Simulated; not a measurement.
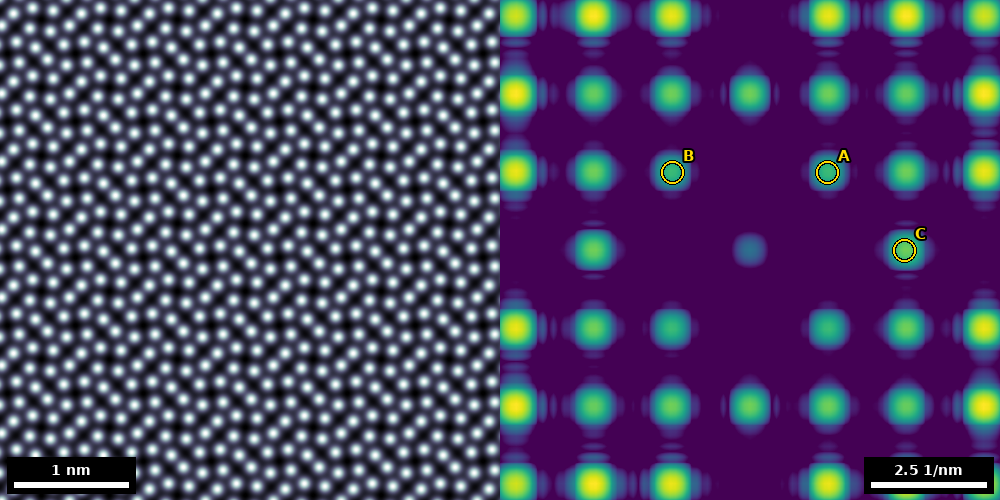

iDPC-like image of Ge (P4_32_12, No. 96) along [001]. Simulated as the projected potential of neutral atoms (B = 0.5 Å²) blurred by a 0.66 Å probe, the thin-sample limit of integrated differential phase contrast. The display is stretched by a gamma of 0.8; percentages refer to the linear signal. Structure used: the end point of a relaxation with the program, DFT PBEsol, scalar-relativistic, plane waves, PAW.

The right panel is the modulus of the image's Fourier transform on a logarithmic scale.

a = 5.923 Å, b = 5.923 Å, c = 6.975 Å, α = 90.00°, β = 90.00°, γ = 90.00°

**Index the marked spots and give their plane spacings (the zone axis points at the viewer; indices equivalent by symmetry, or all signs reversed, are as good).**

A: (-1 -1 0), d = 4.19 Å; B: (1 -1 0), d = 4.19 Å; C: (-2 0 0), d = 2.96 Å. A and B enclose 90°, and every spot obeys the zone law hu + kv + lw = 0 for [001].

Cost: the PBEsol cell relaxation behind this (12 atoms in its input) took 5.7 min on one thread (processor not recorded). The program was a development build.
